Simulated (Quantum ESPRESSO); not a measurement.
MnO₂: band-structure run (part 1 of 2)

The run: band-structure run of MnO₂ (P4₂/mnm, 6 atoms in the cell). Method and program: Kohn-Sham DFT of a periodic cell, LDA, GBRV 1.5 LDA, spin-polarised (Quantum ESPRESSO 7.5).

The structure derives from a Materials Project entry.

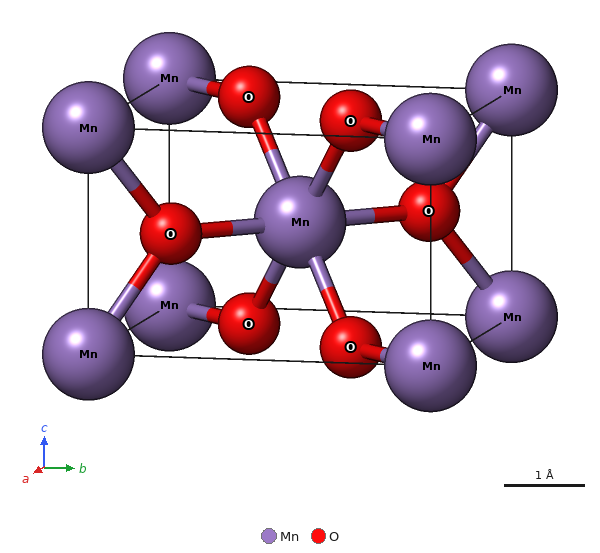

The structure (ball-and-stick view of the cell of the calculation, seen slightly off an axis). Near neighbours in the crystal (not all of them lie inside the picture): Mn has 6 O at 1.88 to 1.90 Å; O has 3 Mn at 1.88 to 1.90 Å.

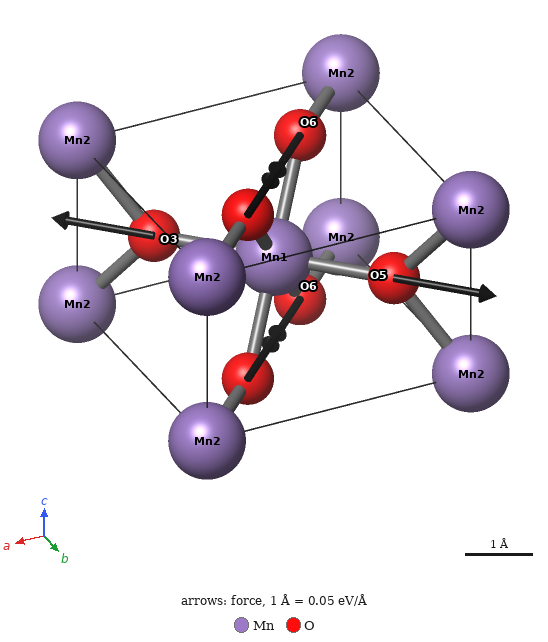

Forces on the atoms as black arrows (ball-and-stick view of the cell of the calculation, seen at an oblique angle; atoms are numbered from 1 in the order of the input). The largest act on all 4 O atoms (0.08 eV/Å). The geometry is not a stationary point of this energy.

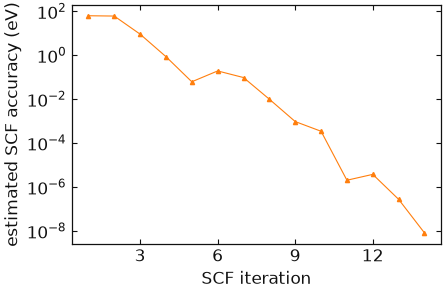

Convergence of the self-consistent field: estimated SCF accuracy against the iteration. The field takes 14 iterations in all.

The input and output of the run follow.

**Input file**
```
&CONTROL
  calculation = 'scf'
  prefix = 'pwscf'
  outdir = './tmp'
  pseudo_dir = './pseudo'
  tprnfor = .true.
  tstress = .true.
  disk_io = 'low'
/
&SYSTEM
  ibrav = 0
  celldm(1) = 8
  nat = 6
  ntyp = 2
  ecutwfc = 45
  ecutrho = 360
  nbnd = 40
  occupations = 'smearing'
  smearing = 'fd'
  degauss = 0.00367493
  nspin = 2
  starting_magnetization(1) = 0.2667
  starting_magnetization(2) = 0
/
&ELECTRONS
  conv_thr = 1.2d-09
  electron_maxstep = 120
  mixing_beta = 0.3
/
ATOMIC_SPECIES
Mn    54.9380 mn_lda_v1.5.uspp.F.UPF
O     15.9990 o_lda_v1.2.uspp.F.UPF
CELL_PARAMETERS alat
  1.0394482155588   0.0000000000000   0.0000000000000
  0.0000000000000   1.0394482155588   0.0000000000000
  0.0000000000000   0.0000000000000   0.6772490105695
ATOMIC_POSITIONS crystal
Mn     0.5000000000    0.5000000000    0.5000000000
Mn     0.0000000000    0.0000000000    0.0000000000
O      0.8049161500    0.1950838500    0.5000000000
O      0.6950838500    0.6950838500    0.0000000000
O      0.1950838500    0.8049161500    0.5000000000
O      0.3049161500    0.3049161500    0.0000000000
K_POINTS automatic
6 6 9 0 0 0
```

**File bands.in**
```
&CONTROL
  calculation = 'bands'
  prefix = 'pwscf'
  outdir = './tmp'
  pseudo_dir = './pseudo'
  disk_io = 'low'
  verbosity = 'high'
/
&SYSTEM
  ibrav = 0
  celldm(1) = 8
  nat = 6
  ntyp = 2
  ecutwfc = 45
  ecutrho = 360
  nbnd = 40
  occupations = 'smearing'
  smearing = 'fd'
  degauss = 0.00367493
  nspin = 2
  starting_magnetization(1) = 0.2667
  starting_magnetization(2) = 0
/
&ELECTRONS
  conv_thr = 1d-08
  electron_maxstep = 120
  mixing_beta = 0.3
  diago_full_acc = .true.
  startingwfc = 'random'
/
ATOMIC_SPECIES
Mn    54.9380 mn_lda_v1.5.uspp.F.UPF
O     15.9990 o_lda_v1.2.uspp.F.UPF
CELL_PARAMETERS alat
  1.0394482155588   0.0000000000000   0.0000000000000
  0.0000000000000   1.0394482155588   0.0000000000000
  0.0000000000000   0.0000000000000   0.6772490105695
ATOMIC_POSITIONS crystal
Mn     0.5000000000    0.5000000000    0.5000000000
Mn     0.0000000000    0.0000000000    0.0000000000
O      0.8049161500    0.1950838500    0.5000000000
O      0.6950838500    0.6950838500    0.0000000000
O      0.1950838500    0.8049161500    0.5000000000
O      0.3049161500    0.3049161500    0.0000000000
K_POINTS crystal
60
 0.0000000000  0.0000000000  0.0000000000 1
 0.0000000000  0.1250000000  0.0000000000 1
 0.0000000000  0.2500000000  0.0000000000 1
 0.0000000000  0.3750000000  0.0000000000 1
 0.0000000000  0.5000000000  0.0000000000 1
 0.1250000000  0.5000000000  0.0000000000 1
 0.2500000000  0.5000000000  0.0000000000 1
 0.3750000000  0.5000000000  0.0000000000 1
 0.5000000000  0.5000000000  0.0000000000 1
 0.4285714286  0.4285714286  0.0000000000 1
 0.3571428571  0.3571428571  0.0000000000 1
 0.2857142857  0.2857142857  0.0000000000 1
 0.2142857143  0.2142857143  0.0000000000 1
 0.1428571429  0.1428571429  0.0000000000 1
 0.0714285714  0.0714285714  0.0000000000 1
 0.0000000000  0.0000000000  0.0000000000 1
 0.0000000000  0.0000000000  0.0625000000 1
 0.0000000000  0.0000000000  0.1250000000 1
 0.0000000000  0.0000000000  0.1875000000 1
 0.0000000000  0.0000000000  0.2500000000 1
 0.0000000000  0.0000000000  0.3125000000 1
 0.0000000000  0.0000000000  0.3750000000 1
 0.0000000000  0.0000000000  0.4375000000 1
 0.0000000000  0.0000000000  0.5000000000 1
 0.0000000000  0.1000000000  0.5000000000 1
 0.0000000000  0.2000000000  0.5000000000 1
 0.0000000000  0.3000000000  0.5000000000 1
 0.0000000000  0.4000000000  0.5000000000 1
 0.0000000000  0.5000000000  0.5000000000 1
 0.1000000000  0.5000000000  0.5000000000 1
 0.2000000000  0.5000000000  0.5000000000 1
 0.3000000000  0.5000000000  0.5000000000 1
 0.4000000000  0.5000000000  0.5000000000 1
 0.5000000000  0.5000000000  0.5000000000 1
 0.4375000000  0.4375000000  0.5000000000 1
 0.3750000000  0.3750000000  0.5000000000 1
 0.3125000000  0.3125000000  0.5000000000 1
 0.2500000000  0.2500000000  0.5000000000 1
 0.1875000000  0.1875000000  0.5000000000 1
 0.1250000000  0.1250000000  0.5000000000 1
 0.0625000000  0.0625000000  0.5000000000 1
 0.0000000000  0.0000000000  0.5000000000 1
 0.0000000000  0.5000000000  0.0000000000 1
 0.0000000000  0.5000000000  0.0625000000 1
 0.0000000000  0.5000000000  0.1250000000 1
 0.0000000000  0.5000000000  0.1875000000 1
 0.0000000000  0.5000000000  0.2500000000 1
 0.0000000000  0.5000000000  0.3125000000 1
 0.0000000000  0.5000000000  0.3750000000 1
 0.0000000000  0.5000000000  0.4375000000 1
 0.0000000000  0.5000000000  0.5000000000 1
 0.5000000000  0.5000000000  0.0000000000 1
 0.5000000000  0.5000000000  0.0625000000 1
 0.5000000000  0.5000000000  0.1250000000 1
 0.5000000000  0.5000000000  0.1875000000 1
 0.5000000000  0.5000000000  0.2500000000 1
 0.5000000000  0.5000000000  0.3125000000 1
 0.5000000000  0.5000000000  0.3750000000 1
 0.5000000000  0.5000000000  0.4375000000 1
 0.5000000000  0.5000000000  0.5000000000 1
```

Launched with:
```bash
OMP_NUM_THREADS=1 mpirun -n 2 pw.x -nk 2 -in pw.in > pw.out
OMP_NUM_THREADS=1 mpirun -n 2 pw.x -nk 2 -in bands.in > bands.out
```

**Log**
```
This program is part of the open-source Quantum ESPRESSO suite
     for quantum simulation of materials; please cite
         "P. Giannozzi et al., J. Phys.:Condens. Matter 21 395502 (2009);
         "P. Giannozzi et al., J. Phys.:Condens. Matter 29 465901 (2017);
         "P. Giannozzi et al., J. Chem. Phys. 152 154105 (2020);
          URL
     in publications or presentations arising from this work. More details at

     Message from routine setup:
     using ibrav=0 with symmetry is DISCOURAGED, use correct ibrav instead

     K-points division:     npool     =       2
     Subspace diagonalization in iterative solution of the eigenvalue problem:
     a serial algorithm will be used

     G-vector sticks info
     --------------------
     sticks:   dense  smooth     PW     G-vecs:    dense   smooth      PW
     Sum        1993     989    301                43137    15251    2609

     Using Slab Decomposition

     bravais-lattice index     =            0
     lattice parameter (alat)  =       8.0000  a.u.
     unit-cell volume          =     374.6486 (a.u.)^3
     number of atoms/cell      =            6
     number of atomic types    =            2
     number of electrons       =        54.00
     number of Kohn-Sham states=           40
     kinetic-energy cutoff     =      45.0000  Ry
     charge density cutoff     =     360.0000  Ry
     scf convergence threshold =      1.2E-09
     mixing beta               =       0.3000
     number of iterations used =            8  plain     mixing
     Exchange-correlation= SLA  PZ   NOGX NOGC
                           (   1   1   0   0   0   0   0)

     celldm(1)=   8.000000  celldm(2)=   0.000000  celldm(3)=   0.000000
     celldm(4)=   0.000000  celldm(5)=   0.000000  celldm(6)=   0.000000

     crystal axes: (cart. coord. in units of alat)
               a(1) = (   1.039448   0.000000   0.000000 )
               a(2) = (   0.000000   1.039448   0.000000 )
               a(3) = (   0.000000   0.000000   0.677249 )

     reciprocal axes: (cart. coord. in units 2 pi/alat)
               b(1) = (  0.962049  0.000000  0.000000 )
               b(2) = (  0.000000  0.962049  0.000000 )
               b(3) = (  0.000000  0.000000  1.476562 )

     PseudoPot. # 1 for Mn read from file:
     mn_lda_v1.5.uspp.F.UPF
     Pseudo is Ultrasoft + core correction, Zval = 15.0
     Generated by new atomic code, or converted to UPF format
     Using radial grid of  859 points,  6 beta functions with:
                l(1) =   0
                l(2) =   0
                l(3) =   1
                l(4) =   1
                l(5) =   2
                l(6) =   2
     Q(r) pseudized with  8 coefficients,  rinner =    0.950   0.950   0.950
                                                       0.950   0.950

     PseudoPot. # 2 for O  read from file:
     o_lda_v1.2.uspp.F.UPF
     Pseudo is Ultrasoft + core correction, Zval =  6.0
     Generated by new atomic code, or converted to UPF format
     Using radial grid of  737 points,  5 beta functions with:
                l(1) =   0
                l(2) =   0
                l(3) =   1
                l(4) =   1
                l(5) =   2
     Q(r) pseudized with  8 coefficients,  rinner =    0.900   0.900   0.900
                                                       0.900   0.900

     atomic species   valence    mass     pseudopotential
     Mn               15.00    54.93800     Mn( 1.00)
     O                 6.00    15.99900     O ( 1.00)

     Starting magnetic structure
     atomic species   magnetization
     Mn              0.267
     O               0.000

     16 Sym. Ops., with inversion, found ( 8 have fractional translation)

   Cartesian axes

     site n.     atom                  positions (alat units)
         1        Mn     tau(   1) = (   0.5197241   0.5197241   0.3386245  )
         2        Mn     tau(   2) = (   0.0000000   0.0000000   0.0000000  )
         3        O      tau(   3) = (   0.8366687   0.2027796   0.3386245  )
         4        O      tau(   4) = (   0.7225037   0.7225037   0.0000000  )
         5        O      tau(   5) = (   0.2027796   0.8366687   0.3386245  )
         6        O      tau(   6) = (   0.3169445   0.3169445   0.0000000  )
```

The LDA band structure behind this (6 atoms in its input) needed 4 min (wall time) on 2 MPI ranks of Intel Xeon at 2.5 GHz (Skylake/Cascade Lake). The host was shared with other jobs.
